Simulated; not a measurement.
Cs2O: several calculations on one system

**1. Relaxation**

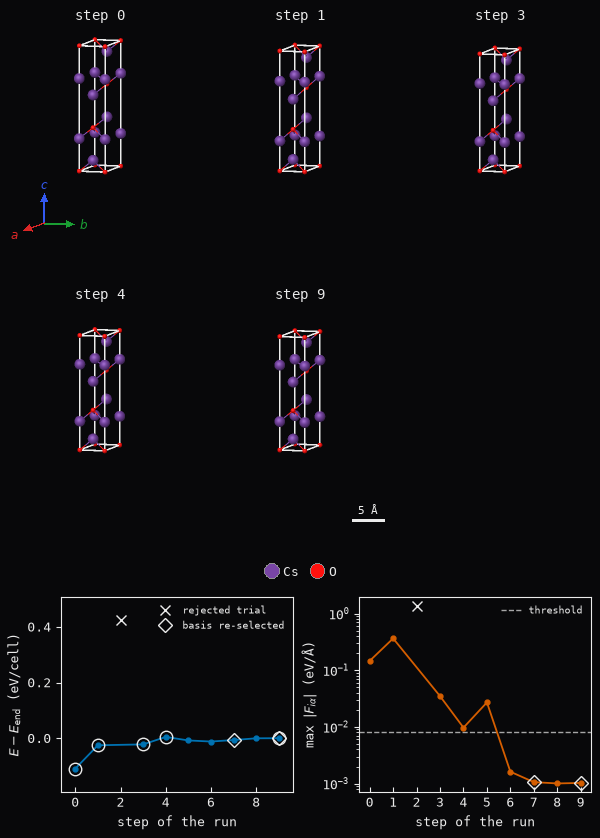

Frames of a relaxation of solid Cs₂O (set up in R-3m), marked on the history of the run. The picture is a ball-and-stick view of the conventional cell (3 times the calculation's cell), seen from a free direction. Lengths and directions refer to the drawn axes.

Case: relaxed at 3 GPa.

All numbers below come from DFT PBEsol, scalar-relativistic, plane waves, PAW. Set-up: plane-wave cutoff 420 eV; k-point mesh 9 × 9 × 9; occupations gaussian; smearing width 0.02 eV; target pressure 3 GPa; no spin polarisation; cell and atoms relaxed; force threshold 0.008 eV/Å; at most 50 steps.

**Describe the path.**

The energy rises by 0.109 eV per cell of the calculation in 6 accepted moves (9 points after the start). With the target pressure of 3 GPa, the enthalpy E + pV changes by −0.171 eV per cell of the calculation. Largest force component: 0.15 eV/Å at the start, 0.001 eV/Å at the end. Pressure: 0.72 GPa at the start and 3.01 GPa at the end. The line search rejected the trial step at point 2 of the run, counted from 0. The SCF was repeated twice at an unchanged geometry on a basis and grid sized afresh for the cell, which shifted the energy by 5.4 meV per cell of the calculation at most. The largest moves relative to the cell, 0.17 Å, are those of Cs atoms. O stays in place. The volume changes by −15.2 %, with a = b 4.073 → 3.945 Å (−3.1 %), c 20.532 → 18.561 Å (−9.6 %). Near-neighbour distances that change, for instance: Cs–O 2.785 → 2.739 Å. The space group stays R-3m (No. 166). The run took about 30 core-seconds on a shared host. Energy changes below include the shifts from bases selected anew. From step 0 to 1: Cs atoms move most (0.19 Å), volume −11.8 %, energy +83.8 meV per cell of the calculation. From step 1 to 3: Cs atoms move most (0.02 Å), volume −2.4 %, energy +3.1 meV per cell of the calculation. From step 3 to 4: Cs atoms move most (0.02 Å), volume −2.0 %, energy +26.8 meV per cell of the calculation. From step 4 to 9: volume +0.6 %, energy −4.6 meV per cell of the calculation.

| step | E − E(0), meV/atom | largest force component, eV/Å | pressure, GPa | volume, Å³/atom | note |
| --- | --- | --- | --- | --- | --- |
| 0 | 0.00 | 0.1464 | 0.72 | 32.772 |  |
| 1 | 27.94 | 0.3645 | 1.25 | 28.889 |  |
| 2 | 177.34 | 1.3811 | 10.91 | 25.246 | rejected |
| 3 | 28.99 | 0.0349 | 2.66 | 28.208 |  |
| 4 | 37.92 | 0.0097 | 3.29 | 27.634 |  |
| 5 | 33.72 | 0.0271 | 3.15 | 27.846 |  |
| 6 | 32.42 | 0.0016 | 3.02 | 27.911 |  |
| 7 | 34.22 | 0.0011 | 2.89 | 27.911 | same geometry, new basis |
| 8 | 36.30 | 0.0010 | 3.01 | 27.792 |  |
| 9 | 36.41 | 0.0010 | 3.01 | 27.792 | same geometry, new basis |

**2. Relaxation**

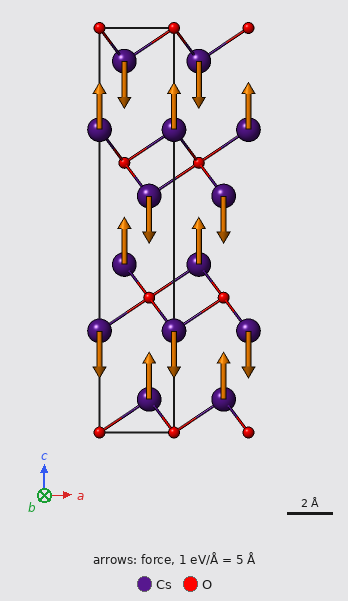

Starting geometry of solid Cs₂O (set up in R-3m) with the computed forces as orange arrows. A ball-and-stick model of the conventional cell (3 times the calculation's cell), repeated 2 × 1 × 1 with one cell outlined, seen along the b axis. Lengths and directions refer to the drawn axes.

Case: relaxed at 8 GPa.

The calculation used DFT PBEsol, scalar-relativistic, plane waves, PAW. Settings: plane-wave cutoff 420 eV; k-point mesh 9 × 9 × 9; occupations gaussian; smearing width 0.02 eV; target pressure 8 GPa; no spin polarisation; cell and atoms relaxed; force threshold 0.008 eV/Å; at most 50 steps.

What follows when this structure is relaxed?

Answer. It isn't relaxed: the largest force vector, on Cs atoms, is 0.43 eV/Å. The atoms end up moving mostly along the starting forces (cosine between the two patterns 1.00). The largest moves relative to the cell, 0.060 Å, are those of Cs atoms. O stays in place. Cell: a = b 3.841 → 3.767 Å (−1.9 %), c 18.072 → 18.092 Å (+0.1 %). Volume −3.7 %. Bond angles that change, for instance: O–Cs–O 92.1° → 89.9°, Cs–O–Cs 87.9° → 90.1°, Cs–O–Cs 92.1° → 89.9°. The space group stays R-3m (No. 166). After 5 accepted moves (7 points after the start) the energy has risen by 34.9 meV per atom. With the target pressure of 8 GPa, the enthalpy E + pV changes by −12.8 meV per atom. Largest force component: 0.43 eV/Å at the start, 0.00057 eV/Å at the end. Pressure: 7.06 GPa at the start and 7.95 GPa at the end. The line search rejected the trial step at point 1 of the run, counted from 0. The SCF was repeated once at an unchanged geometry on a basis and grid sized afresh for the cell, which shifted the energy by 0.8 meV per atom at most. The run took about 21 core-seconds on a shared host.

**3. A change**

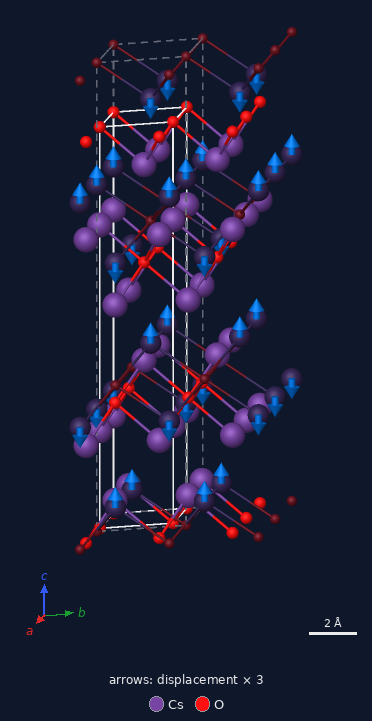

A crystal of Cs2O (set up in R-3m), drawn pale, and a changed version of it, drawn solid. The blue arrows show how the atoms are displaced (without the part that the change of the cell carries along), magnified 3 times. A ball-and-stick model of the conventional cell (3 times the calculation's cell), repeated 2 × 2 × 1 with one cell outlined, seen slightly off an axis. Lengths and directions refer to the drawn axes.

All numbers below come from DFT PBEsol, scalar-relativistic, plane waves, PAW. Settings: plane-wave cutoff 420 eV; k-point mesh 9 × 9 × 9; occupations gaussian; smearing width 0.02 eV; no spin polarisation.

**What was done to the structure, and with what result?**

The crystal is put under a hydrostatic pressure of 30 GPa. Cell and atoms are relaxed at that pressure. The drawn cell changes as follows: a = b 4.111 → 3.377 Å (−17.9 %), c 20.725 → 17.738 Å (−14.4 %); the volume changes by −42.3 %. The largest moves relative to the cell, 0.30 Å, are those of Cs atoms. O stays in place. Near-neighbour distances before and after: Cs–O 2.811 → 2.517 Å. The space group stays R-3m (No. 166). The energy rises by 688 meV per atom. Pressure: 0.0 GPa before, 30.0 GPa after.

**4. Series**

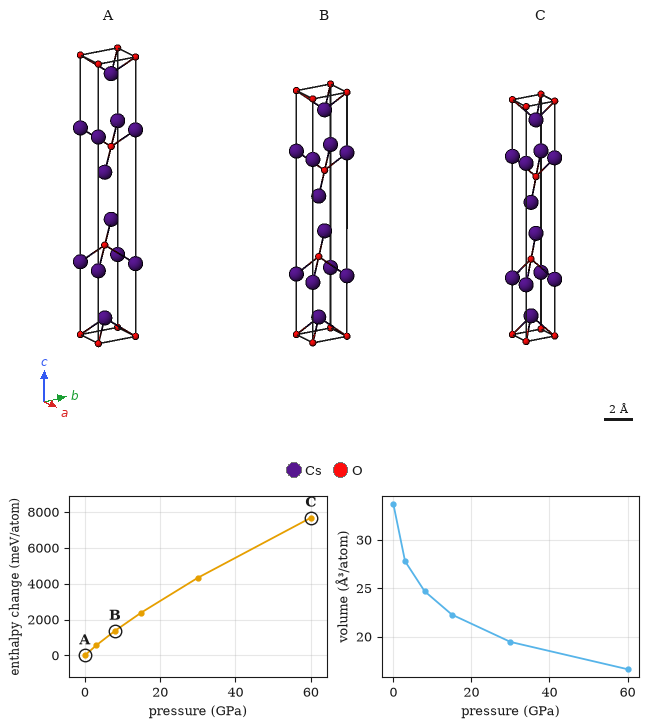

Members of a series of calculations on a crystal of Cs2O (set up in R-3m), marked on the first curve. Style: ball-and-stick. Shown: the conventional cell (3 times the calculation's cell), slightly off an axis. Lengths and directions refer to the drawn axes.

All numbers below come from DFT PBEsol, scalar-relativistic, plane waves, PAW. Set-up: plane-wave cutoff 420 eV; k-point mesh 9 × 9 × 9; occupations gaussian; smearing width 0.02 eV; no spin polarisation.

> Describe the series.

The structure is relaxed at several pressures. A (pressure 0.0 GPa): enthalpy change 0.0 meV/atom, volume 33.71 Å³ per atom. B (pressure 8.0 GPa): enthalpy change 1372 meV/atom, volume 24.70 Å³ per atom. C (pressure 60.0 GPa): enthalpy change 7681 meV/atom, volume 16.64 Å³ per atom. The rest compares A with C. The drawn cell changes as follows: a = b 4.111 → 3.151 Å (−23.4 %), c 20.725 → 17.419 Å (−16.0 %); the volume changes by −50.6 %. Near-neighbour distances before and after: Cs–O 2.811 → 2.423 Å.
